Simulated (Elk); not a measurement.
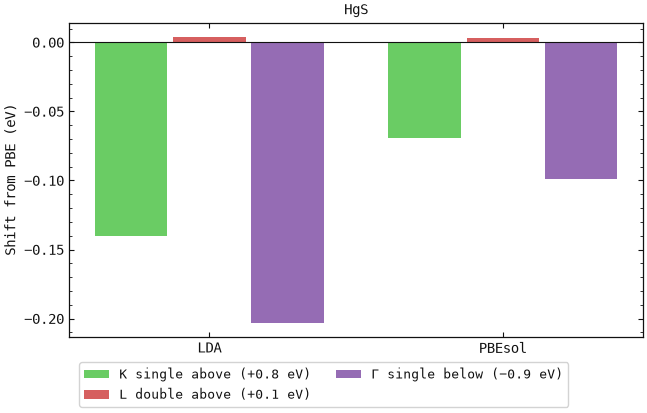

Levels near the Fermi level of rocksalt HgS, space group Fm-3m (No. 225), 2 atoms in the primitive cell (cubic a = 5.582 Å), a metal, by three methods on one cell, as shifts from PBE. Each level is counted from the Fermi level of its run and named by k point, degeneracy (spin aside) and side; the legend gives its PBE energy.

> Which method departs most from PBE, and how?

LDA: it moves K single above by −0.14 eV, L double above by 0.00 eV and Γ single below by −0.20 eV. At these levels the other method stays within 0.10 eV of PBE.

```csv
method,K single above (eV),L double above (eV),Γ single below (eV)
LDA,0.69,0.11,−1.08
PBE,0.83,0.11,−0.88
PBEsol,0.76,0.11,−0.98
```

Settings. LDA: all-electron APW+lo, 8×8×8 k mesh, Fermi-Dirac smearing of 0.05 eV (Elk). PBE: all-electron APW+lo, 8×8×8 k mesh, Fermi-Dirac smearing of 0.05 eV (Elk 11.2.3 (patched build)). PBEsol: all-electron APW+lo, 8×8×8 k mesh, Fermi-Dirac smearing of 0.05 eV (Elk). No run carries moments or holds spin-orbit coupling.

Spin-orbit coupling is left out, which matters for Hg. The k mesh is thin for a metal, so its Fermi level is uncertain. The usual form of HgS is cinnabar. The Fermi levels are those of this mesh and smearing.

Wall-clock times with 2 atoms in the input: LDA equation of state, 20 s on 4 threads of Intel Xeon Platinum 8375C (Ice Lake); PBEsol single point, 39 s on 4 threads of Intel Xeon Platinum 8259CL (Skylake/Cascade Lake); PBE single point, 46 s on 2 threads of Arm Neoverse V2. Launch command of the longest: `OMP_NUM_THREADS=2 elk`. This isn't a like-for-like benchmark. The hosts were shared with other jobs.
